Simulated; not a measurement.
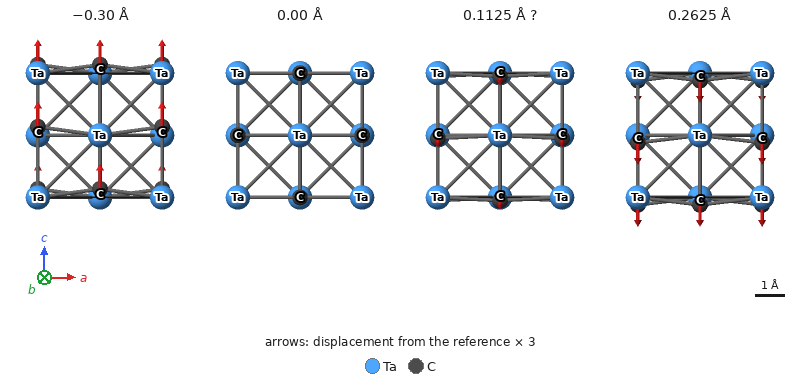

A scan of solid Ta$_{4}$C$_{3}$ (Pm-3m): the whole C sublattice is shifted rigidly, towards the nearest copy of atom 2 (Ta) at 2.201 Å, all else fixed. Style: ball-and-stick. Shown: the cell of the calculation, along the b axis. Red arrows: displacements from the reference.

Method: DFT PBEsol, scalar-relativistic, plane waves, PAW. (plane-wave cutoff 420 eV; k-point mesh 10 × 10 × 10; occupations gaussian; smearing width 0.15 eV; no spin polarisation). Energies (free energies at the smearing named) are counted from the relaxed crystal.

```tsv
displacement (Å)	E − E(ref) (eV/cell)
−0.3000	2.03
−0.1500	0.48
0.0000	0.00
0.0375	0.03
0.0750	0.12
0.1125	?
0.1875	0.75
0.2250	1.09
0.2625	1.52
```

Q: Estimate the missing energy from the other rows, and compare with the calculation.

A: A straight line between the two neighbours gives 0.33 eV/cell. A cubic through the four nearest rows (0.0375, 0.0750, 0.1875, 0.2250) gives, with Lagrange weights, (−0.3000)(0.03) + (1.0000)(0.12) + (0.5000)(0.75) + (−0.2000)(1.09) = 0.27 eV/cell. The calculation gives 0.26 eV/cell, so the cubic is 0.01 eV/cell too high and the straight line 0.07 eV/cell too high, as the curve bends upwards here.

The whole profile:

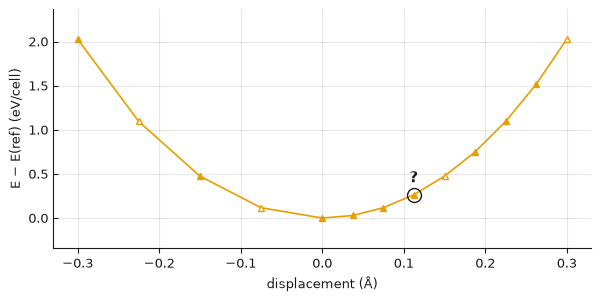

Timing: 9 of the runs behind this (PBEsol single point; inputs of 7 atoms) took 7 to 32 s of wall time each (median 22 s), on 2 threads of Intel Xeon Platinum 8259CL (Skylake/Cascade Lake). Launch command: `dft run input.yaml --threads 2 --pin off --max-ram 5120MiB --backend cpu --events-out ev --progress --plain --runs-dir out`. The hosts were shared, so the times are rough. The program was a development build.
